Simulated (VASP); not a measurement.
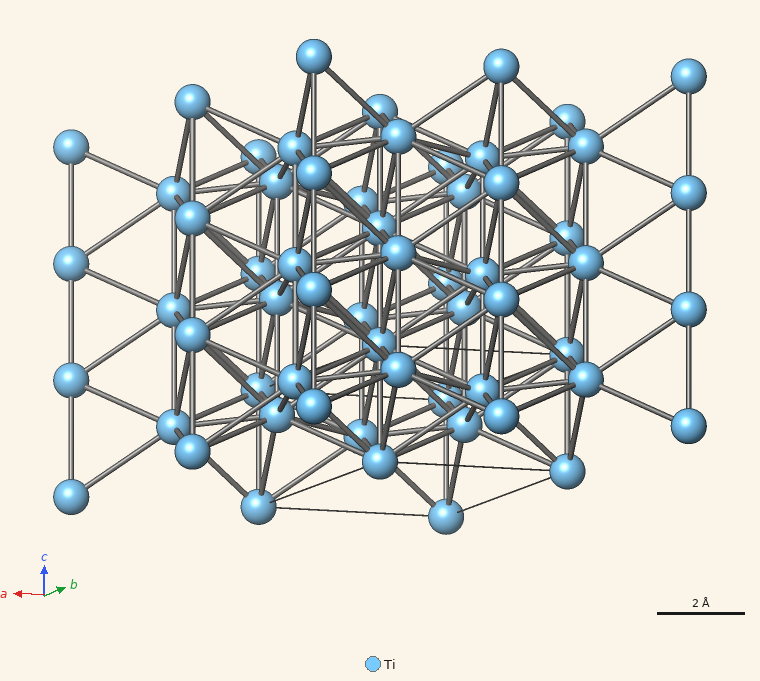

**Figure 1.** The starting structure (ball-and-stick view of the cell of the calculation, repeated 2 × 2 × 3, seen at an oblique angle). Near neighbours in the crystal (not all of them lie inside the picture): Ti has 11 Ti at 2.53 to 2.90 Å; Ti has 14 Ti at 2.83 to 2.90 Å.

**Ti: geometry relaxation**

Ti (P6/mmm, 3 atoms in the cell), computed with Kohn-Sham DFT of a periodic cell, PBE, VASP PAW PBE potentials, recommended, no spin polarisation (VASP 6.6.1).

The structure derives from a Materials Project entry. Some settings of this run were made unusual or wrong on purpose.

## INCAR
```
PREC     = Accurate       # precision mode
ENCUT    = 520            # plane-wave cutoff, eV
EDIFF    = 1E-7           # SCF threshold, eV
ISMEAR   = -1             # smearing method
SIGMA    = 0.05           # smearing width, eV
LREAL    = F              # projectors in reciprocal space
LASPH    = T              # aspherical terms in the spheres
NELM     = 53             # most SCF steps
ALGO     = Normal         # electronic algorithm
ISIF     = 2              # what is computed and relaxed
LWAVE    = F              # write WAVECAR
LCHARG   = F              # write CHGCAR
GGA      = PE             # functional
IBRION   = 2              # ionic algorithm
NSW      = 2              # ionic steps
EDIFFG   = -0.005         # ionic threshold
```

## KPOINTS
```
Automatic mesh
0
Gamma
  7 7 9
```

## POSCAR
```
Ti
1.0
    4.3846798374      0.0000000000      0.0000000000
   -2.1923399187      3.7972441266      0.0000000000
    0.0000000000      0.0000000000      2.8262442700
Ti
3
Direct
    0.6666666667      0.3333333333      0.5000000000
    0.3333333333      0.6666666667      0.5000000000
    0.0000000000      0.0000000000      0.0000000000
```

Launched with:
```bash
cat potpaw_PBE.64/Ti_sv/POTCAR > POTCAR
mpirun -np 1 vasp_std > vasp.out
```

## OSZICAR
```
N       E                     dE             d eps       ncg     rms          rms(c)
DAV:   1     0.432562750906E+03    0.43256E+03   -0.19085E+04  1768   0.207E+03
DAV:   2     0.254834349122E+02   -0.40708E+03   -0.40280E+03  1766   0.579E+02
DAV:   3    -0.218112861901E+02   -0.47295E+02   -0.46295E+02  3412   0.165E+02
DAV:   4    -0.258973526822E+02   -0.40861E+01   -0.40571E+01  2646   0.416E+01
DAV:   5    -0.260484434529E+02   -0.15109E+00   -0.15081E+00  2752   0.740E+00    0.164E+01
DAV:   6    -0.233437050069E+02    0.27047E+01   -0.96921E+00  2300   0.355E+01    0.464E+00
DAV:   7    -0.233891586990E+02   -0.45454E-01   -0.21434E+00  2572   0.144E+01    0.333E+00
DAV:   8    -0.233353953583E+02    0.53763E-01   -0.10087E+00  2632   0.108E+01    0.239E+00
DAV:   9    -0.233855433306E+02   -0.50148E-01   -0.60287E-01  2416   0.868E+00    0.121E+00
DAV:  10    -0.233604204036E+02    0.25123E-01   -0.15618E-01  2376   0.501E+00    0.103E-01
DAV:  11    -0.233612743615E+02   -0.85396E-03   -0.13089E-02  2624   0.108E+00    0.178E-01
DAV:  12    -0.233613554531E+02   -0.81092E-04   -0.11489E-03  2182   0.418E-01    0.557E-02
DAV:  13    -0.233613408609E+02    0.14592E-04   -0.20183E-04  2852   0.119E-01    0.201E-02
DAV:  14    -0.233613417928E+02   -0.93190E-06   -0.15880E-05  2054   0.524E-02    0.830E-03
DAV:  15    -0.233613399160E+02    0.18769E-05   -0.98788E-06  2568   0.340E-02    0.362E-03
DAV:  16    -0.233613400404E+02   -0.12443E-06   -0.89719E-07  2198   0.108E-02    0.126E-03
DAV:  17    -0.233613401542E+02   -0.11377E-06   -0.86339E-08  1198   0.311E-03    0.556E-04
DAV:  18    -0.233613401649E+02   -0.10741E-07   -0.24592E-08  1150   0.168E-03
   1 F= -.23361340E+02 E0= -.23350283E+02  d E =-.233613E+02
```

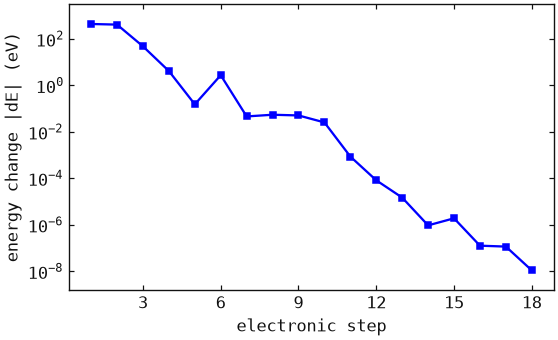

**Figure 2.** Convergence of the self-consistent field: energy change |dE| against the electronic step. It takes 18 electronic steps. The density is held fixed in the first few steps, and dE rises again when its update begins.

## Parts of OUTCAR
```
PREC = Accurate
   ENCUT = 520
   EDIFF = 1E-7
   ISMEAR = -1
   LREAL = F
   LASPH = T
   NELM = 53
   ISIF = 2
   GGA = PE
   IBRION = 2
   NSW = 2
   EDIFFG = -0.005

 ion  position               nearest neighbor table
   1  0.667  0.333  0.500-   2 2.53   2 2.53   2 2.53   3 2.90   3 2.90   3 2.90   3 2.90   3 2.90
                             3 2.90
   2  0.333  0.667  0.500-   1 2.53   1 2.53   1 2.53   3 2.90   3 2.90   3 2.90   3 2.90   3 2.90
                             3 2.90
   3  0.000  0.000  0.000-   1 2.90   2 2.90   1 2.90   2 2.90   2 2.90   2 2.90   1 2.90   1 2.90
                             1 2.90   1 2.90   2 2.90   2 2.90

  LATTYP: Found a hexagonal cell.
 ALAT       =     4.3846798374
 C/A-ratio  =     0.6445725514

  Lattice vectors:

 A1 = (   4.3846798374,   0.0000000000,   0.0000000000)
 A2 = (  -2.1923399187,   3.7972441266,   0.0000000000)
 A3 = (   0.0000000000,   0.0000000000,   2.8262442700)

Analysis of symmetry for initial positions (statically):
=====================================================================
 Subroutine PRICEL returns:
 Original cell was already a primitive cell.

 Routine SETGRP: Setting up the symmetry group for a
 hexagonal supercell.

 Subroutine GETGRP returns: Found 24 space group operations
 (whereof 24 operations were pure point group operations)
 out of a pool of 24 trial point group operations.

The static configuration has the point symmetry D_6h.

Analysis of symmetry for dynamics (positions and initial velocities):
=====================================================================
 Subroutine PRICEL returns:
 Original cell was already a primitive cell.

 Routine SETGRP: Setting up the symmetry group for a
 hexagonal supercell.

 Subroutine GETGRP returns: Found 24 space group operations
 (whereof 24 operations were pure point group operations)
 out of a pool of 24 trial point group operations.

The dynamic configuration has the point symmetry D_6h.

 Subroutine INISYM returns: Found 24 space group operations
 (whereof 24 operations are pure point group operations),
 and found     1 'primitive' translations

----------------------------------------------------------------------------------------

                                     Primitive cell

  volume of cell :      47.0561

  direct lattice vectors                    reciprocal lattice vectors
     4.384679837  0.000000000  0.000000000     0.228066823  0.131674442  0.000000000
    -2.192339919  3.797244127  0.000000000     0.000000000  0.263348883  0.000000000
     0.000000000  0.000000000  2.826244270     0.000000000  0.000000000  0.353826458

  length of vectors
     4.384679837  4.384679837  2.826244270     0.263348883  0.263348883  0.353826458

  position of ions in fractional coordinates (direct lattice)
     0.666666667  0.333333333  0.500000000
     0.333333333  0.666666667  0.500000000
     0.000000000  0.000000000  0.000000000

  ion indices of the primitive-cell ions
   primitive index   ion index
                 1           1
                 2           2
                 3           3

----------------------------------------------------------------------------------------

 KPOINTS: Automatic mesh

Automatic generation of k-mesh.
 Grid dimensions read from file:
 generate k-points for:    7    7    9

 Generating k-lattice:

  Cartesian coordinates                     Fractional coordinates (reciprocal lattice)
     0.032580975  0.018810635  0.000000000     0.142857143  0.000000000  0.000000000
     0.000000000  0.037621269  0.000000000     0.000000000  0.142857143  0.000000000
     0.000000000  0.000000000  0.039314051     0.000000000  0.000000000  0.111111111

  Length of vectors
     0.037621269  0.037621269  0.039314051

  Shift w.r.t. Gamma in fractional coordinates (k-lattice)
     0.000000000  0.000000000  0.000000000

 Subroutine IBZKPT returns following result:
 ===========================================

 Found     40 irreducible k-points:

 Following reciprocal coordinates:
            Coordinates               Weight
  0.000000  0.000000  0.000000      1.000000
  0.142857  0.000000  0.000000      6.000000
  0.285714  0.000000  0.000000      6.000000
  0.428571  0.000000  0.000000      6.000000
  0.142857  0.142857  0.000000      6.000000
  0.285714  0.142857  0.000000     12.000000
  0.428571  0.142857  0.000000      6.000000
  0.285714  0.285714  0.000000      6.000000
  0.000000  0.000000  0.111111      2.000000
  0.142857  0.000000  0.111111     12.000000
  0.285714  0.000000  0.111111     12.000000
  0.428571  0.000000  0.111111     12.000000
  0.142857  0.142857  0.111111     12.000000
  0.285714  0.142857  0.111111     24.000000
  0.428571  0.142857  0.111111     12.000000
  0.285714  0.285714  0.111111     12.000000
  0.000000  0.000000  0.222222      2.000000
  0.142857  0.000000  0.222222     12.000000
  0.285714  0.000000  0.222222     12.000000
  0.428571  0.000000  0.222222     12.000000
  0.142857  0.142857  0.222222     12.000000
  0.285714  0.142857  0.222222     24.000000
  0.428571  0.142857  0.222222     12.000000
  0.285714  0.285714  0.222222     12.000000
 [... further k-points ...]
   k-points           NKPTS =     40   k-points in BZ     NKDIM =     40   number of bands    NBANDS=     22
   number of dos      NEDOS =    301   number of ions     NIONS =      3
   total plane-waves  NPLWV =  31104
   dimension x,y,z NGX =    36 NGY =   36 NGZ =   24
   dimension x,y,z NGXF=    72 NGYF=   72 NGZF=   48
   ions per type =               3
   NGX,Y,Z   is equivalent  to a cutoff of  13.65, 13.65, 14.12 a.u.
   NGXF,Y,Z  is equivalent  to a cutoff of  27.30, 27.30, 28.23 a.u.
 SYSTEM =  unknown system
   PREC   = accura    normal or accurate (medium, high low for compatibility)
   ISTART =      0    job   : 0-new  1-cont  2-samecut
   ICHARG =      2    charge: 1-file 2-atom 10-const
   ISPIN  =      1    spin polarized calculation?
   LNONCOLLINEAR =      F non collinear calculations
   LSORBIT =      F    spin-orbit coupling
   LASPH  =      T    aspherical Exc in radial PAW
   ENCUT  =  520.0 eV  38.22 Ry    6.18 a.u.   8.15  8.15  5.25*2*pi/ulx,y,z
   NELM   =     53;   NELMIN=  2; NELMDL= -5     # of ELM steps
   EDIFF  = 0.1E-06   stopping-criterion for ELM
   LREAL  =      F    real-space projection
   EDIFFG = -.5E-02   stopping-criterion for IOM
   NSW    =      2    number of steps for IOM
   IBRION =      2    ionic relax: 0-MD 1-quasi-New 2-CG
   NFREE  =      1    steps in history (QN), initial steepest desc. (CG)
   ISIF   =      2    stress and relaxation
   ISYM   =      2    0-nonsym 1-usesym 2-fastsym
   POTIM  = 0.5000    time-step for ionic-motion
   TEBEG  =    0.0;   TEEND  =   0.0 temperature during run
   PSTRESS=    0.0 pullay stress
   NELECT =      36.0000    total number of electrons
   NUPDOWN=      -1.0000    fix difference up-down
   EMIN   =  10.00;   EMAX   =-10.00  energy-range for DOS
   EFERMI =   0.00;   METHOD = LEGACY
   ISMEAR =    -1;   SIGMA  =   0.05  broadening in eV -4-tet -1-fermi 0-gaus
   EFERMI_NEDOS =   21; number of points for ismear=-14 and -15
   IALGO  =     38    algorithm
   IMIX   =      4    mixing-type and parameters
     AMIX     =   0.40;   BMIX     =  1.00
     AMIX_MAG =   1.60;   BMIX_MAG =  1.00
  volume/ion in A,a.u.               =      15.69       105.85
  Fermi-wavevector in a.u.,A,eV,Ry     =   1.497282  2.829453 30.502271  2.241854
  Thomas-Fermi vector in A             =   2.609190
   LORBIT       =      0    0 simple, 1 ext, 2 COOP (PROOUT), +10 PAW based schemes
   GGA     = PE    functional components
   LHFCALC =     F    Hartree Fock is set to
   AEXX    =    0.0000 exact exchange contribution
   IVDW    =     0    specifies the selected vdW correction
   LEPSILON=     F    determine dielectric tensor
   LRPA    =     F    only Hartree local field effects (RPA)
 conjugate gradient relaxation of ions
 non-spin polarized calculation
  energy-cutoff  :      520.00
  volume of cell :       47.06
 maximum number of plane-waves:      1294
 NGX is ok and might be reduce to    36
   NGX = 17   NGY = 17   NGZ = 11

 number of electron      35.9999990 magnetization

 Free energy of the ion-electron system (eV)
  ---------------------------------------------------
  ext. energy  EPLUGINS =         0.00000000
  ---------------------------------------------------
  free energy    TOTEN  =       -23.36134016 eV

  energy without entropy =      -23.33922487  energy(sigma->0) =      -23.35028252

 E-fermi :   9.3779     XC(G=0): -11.9830     alpha+bet :-17.9092

 val. band max:        9.3744005686   @ k =   0.4286   0.0000   0.1111
 cond. band min:       9.3842163168   @ k =   0.2857   0.0000   0.1111
 fundamental gap:      0.0098157482
 Fermi energy:         9.3779086448

 k-point     1 :       0.0000    0.0000    0.0000
  band No.  band energies     occupation
      1     -47.3942      2.00000
      2     -47.1240      2.00000
      3     -46.8775      2.00000
      4     -23.7412      2.00000
      5     -23.7412      2.00000
      6     -23.7157      2.00000
      7     -23.7157      2.00000
      8     -23.3333      2.00000
      9     -23.0649      2.00000
     10     -22.9537      2.00000
     11     -22.8697      2.00000
     12     -22.8697      2.00000
     13       3.0559      2.00000
     14       7.1008      2.00000
     15       8.6928      2.00000
     16       8.6928      2.00000
     17       8.7839      1.99999
     18       8.7839      1.99999
     19       9.5756      0.03762
     20      10.3376      0.00000
     21      10.7923      0.00000
     22      10.7923      0.00000

 k-point     2 :       0.1429    0.0000    0.0000
  band No.  band energies     occupation
      1     -47.3879      2.00000
      2     -47.1184      2.00000
      3     -46.8901      2.00000
      4     -23.8588      2.00000
      5     -23.8276      2.00000
      6     -23.5963      2.00000
      7     -23.5754      2.00000
      8     -23.3221      2.00000
      9     -23.0684      2.00000
     10     -22.9619      2.00000
     11     -22.9263      2.00000
     12     -22.8699      2.00000
     13       3.3202      2.00000
     14       7.1366      2.00000
     15       8.0609      2.00000
     16       8.4869      2.00000
     17       8.6130      2.00000
     18       9.2629      1.81779
     19       9.7818      0.00062
     20      10.3738      0.00000
     21      10.6232      0.00000
     22      10.6551      0.00000

 k-point     3 :       0.2857    0.0000    0.0000
  band No.  band energies     occupation
      1     -47.3743      2.00000
      2     -47.0999      2.00000
      3     -46.9237      2.00000
      4     -23.9614      2.00000
      5     -23.8267      2.00000
      6     -23.4896      2.00000
      7     -23.4626      2.00000
      8     -23.2948      2.00000
      9     -23.0750      2.00000
     10     -23.0452      2.00000
     11     -22.9834      2.00000
     12     -22.8702      2.00000
     13       4.0639      2.00000
     14       6.8712      2.00000
     15       7.4191      2.00000
     16       8.2890      2.00000
     17       8.5250      2.00000
     18       9.7359      0.00155
     19       9.8629      0.00012
     20      10.3098      0.00000
     21      10.3192      0.00000
     22      10.3227      0.00000

 k-point     4 :       0.4286    0.0000    0.0000
  band No.  band energies     occupation
      1     -47.3640      2.00000
      2     -47.0727      2.00000
      3     -46.9623      2.00000
      4     -24.0180      2.00000
      5     -23.7361      2.00000
      6     -23.5075      2.00000
      7     -23.4297      2.00000
      8     -23.2700      2.00000
      9     -23.0947      2.00000
     10     -23.0784      2.00000
     11     -23.0056      2.00000
     12     -22.8706      2.00000
     13       5.1382      2.00000
     14       6.2862      2.00000
     15       6.6115      2.00000
     16       8.7009      2.00000
     17       8.7693      1.99999
     18       9.2995      1.65480
     19       9.5776      0.03623
     20      10.1269      0.00000
     21      10.1795      0.00000
     22      10.8380      0.00000

 k-point     5 :       0.1429    0.1429    0.0000
  band No.  band energies     occupation
      1     -47.3781      2.00000
      2     -47.1060      2.00000
      3     -46.9135      2.00000
      4     -23.9034      2.00000
      5     -23.8758      2.00000
      6     -23.5311      2.00000
      7     -23.4587      2.00000
      8     -23.3028      2.00000
      9     -23.0730      2.00000
     10     -23.0205      2.00000
     11     -22.9772      2.00000
     12     -22.8658      2.00000
     13       3.8225      2.00000
     14       7.0116      2.00000
     15       7.5509      2.00000
     16       8.1410      2.00000
     17       9.0011      1.99893
     18       9.2621      1.82051
     19      10.0716      0.00000
     20      10.2271      0.00000
     21      10.3595      0.00000
     22      10.5197      0.00000

 [... the levels of 18 k-points are left out ...]

 k-point    24 :       0.2857    0.2857    0.2222
  band No.  band energies     occupation
      1     -47.3378      2.00000
      2     -47.0215      2.00000
      3     -46.9705      2.00000
      4     -23.8755      2.00000
      5     -23.7682      2.00000
      6     -23.7081      2.00000
      7     -23.3957      2.00000
      8     -23.3017      2.00000
      9     -23.2281      2.00000
     10     -23.1909      2.00000
     11     -23.1646      2.00000
     12     -22.8210      2.00000
     13       6.2554      2.00000
     14       6.8764      2.00000
     15       7.1624      2.00000
     16       8.1703      2.00000
     17       8.9811      1.99928
     18       9.1360      1.98428
     19       9.3728      1.05119
     20       9.4886      0.19690
     21      10.2348      0.00000
     22      10.4045      0.00000

 [... further k-points ...]

------------------------ aborting loop because EDIFF is reached ----------------------------------------

  FORCE on cell =-STRESS in cart. coord.  units (eV):
  Direction    XX          YY          ZZ          XY          YZ          ZX
  --------------------------------------------------------------------------------------
  -------------------------------------------------------------------------------------
  Total        4.0622603      4.0622603      1.6766991      0.0000000      0.0000000     -0.0000000
  in kB      138.3127541    138.3127541     57.0886298      0.0000000      0.0000000     -0.0000000
  external PRESSURE =     111.2380460 kB  Pullay stress =       0.0000000 kB

 VOLUME and BASIS-vectors are now :
 -----------------------------------------------------------------------------
  energy-cutoff  :      520.00
  volume of cell :       47.06
      direct lattice vectors                 reciprocal lattice vectors
     4.384679837  0.000000000  0.000000000     0.228066823  0.131674442  0.000000000
    -2.192339919  3.797244127  0.000000000     0.000000000  0.263348883  0.000000000
     0.000000000  0.000000000  2.826244270     0.000000000  0.000000000  0.353826458

 POSITION                                       TOTAL-FORCE (eV/Angst)
 -----------------------------------------------------------------------------------
      2.19234      1.26575      1.41312        -0.000000     -0.000000      0.000000
     -0.00000      2.53150      1.41312         0.000000      0.000000     -0.000000
      0.00000      0.00000      0.00000         0.000000      0.000000      0.000000
 -----------------------------------------------------------------------------------
    total drift:                                0.000000      0.000000     -0.000000

  FREE ENERGIE OF THE ION-ELECTRON SYSTEM (eV)
  ---------------------------------------------------
  free  energy   TOTEN  =       -23.3613401649 eV

  energy  without entropy=      -23.3392248662  energy(sigma->0) =      -23.35028252

 reached required accuracy - stopping structural energy minimisation
```

## CONTCAR
```
Ti
   1.00000000000000
     4.3846798374000002    0.0000000000000000    0.0000000000000000
    -2.1923399187000001    3.7972441265999999    0.0000000000000000
     0.0000000000000000    0.0000000000000000    2.8262442700000001
  Ti
     3
Direct
     0.6666666667000030    0.3333333332999970    0.5000000000000000
     0.3333333332999970    0.6666666667000030    0.5000000000000000
     0.0000000000000000    0.0000000000000000    0.0000000000000000

  0.00000000E+00  0.00000000E+00  0.00000000E+00
  0.00000000E+00  0.00000000E+00  0.00000000E+00
  0.00000000E+00  0.00000000E+00  0.00000000E+00
```

## What the run reported

- outcome: converged
- space group (tolerance 0.01 Å): P6/mmm (191)
- electrons treated: 36
- free energy: −23.3613 eV
- Fermi energy: 9.378 eV
- gap on the k-point mesh: none (metallic)
- pressure: 11.12 GPa
- final volume: 47.06 Å³
- largest force (length of the vector): under 0.001 eV/Å
- hardware: 1 thread of Intel Xeon (Granite Rapids), 96 GiB of memory available, shared host
- wall time: 30 s
- peak memory: 0.19 GiB

Some settings of this run were drawn to be unusual or wrong (NELM set to 53; NSW set to 2). It converged; results that depend on the unusual settings are not reference values.
